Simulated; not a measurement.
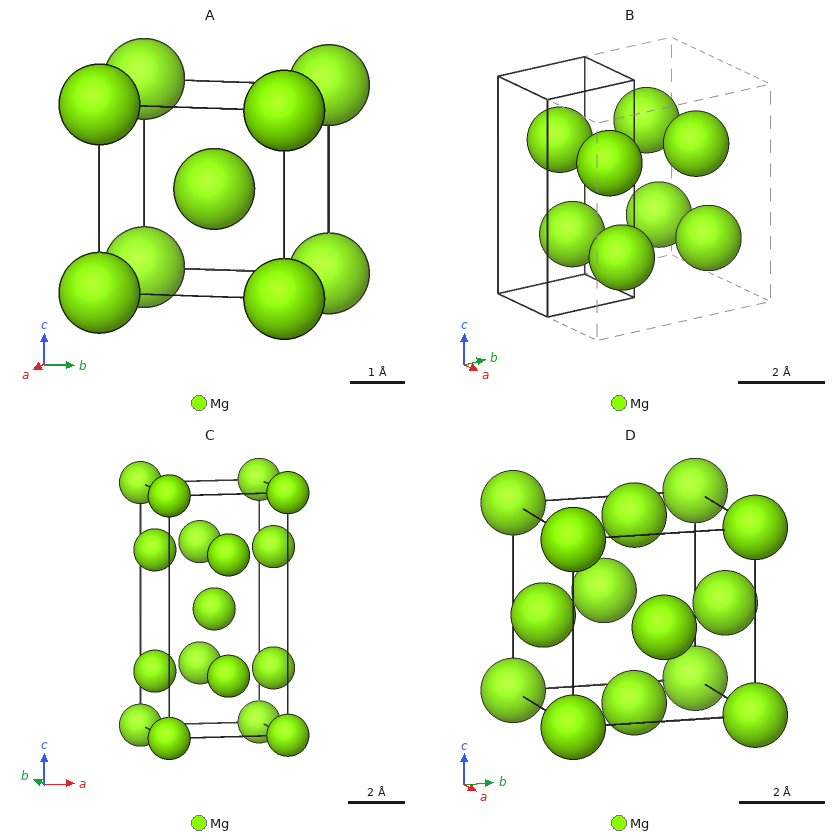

Four structures of Mg, each relaxed to rest (conventional cells in solid outline, small ones repeated, each panel with its own scale). Method: DFT PBE, scalar-relativistic, plane waves, PAW, without spin polarisation.

> What are the structures shown?

A: body-centred cubic (W type), Im-3m; B: hexagonal close-packed (Mg type), P6_3/mmc; C: 6 atoms a cell on a body-centred tetragonal lattice, I4/mmm; D: face-centred cubic (Cu type), Fm-3m.

> Which of these is lowest in energy, and how far above it do the others lie?

B, then D (+10 meV/atom), A (+29 meV/atom) and C (+282 meV/atom), energies at zero smearing.

> Collect the results in a table.

| panel | structure | E − E(lowest) (meV/atom) | volume (Å³/atom) | gap (eV) |
| --- | --- | --- | --- | --- |
| B | P6_3/mmc | 0 | 22.9 | metal |
| D | Fm-3m | 10 | 23.2 | metal |
| A | Im-3m | 29 | 22.9 | metal |
| C | I4/mmm | 282 | 28.0 | metal |

Some of these may be structure types tried for this composition rather than known phases, and the most stable form need not be among them. Gaps are taken on the k-mesh, the band path or extra points of each run.

Wall times: PBE cell relaxation (3 runs), 3.7 to 49 s each on 2 threads; PBE single point (72 atoms), 2.8 min on 8 threads. They ran on various Arm Neoverse and Intel Xeon processors. Each time covers all that its run computed. The hosts were shared, and the program was a development build.
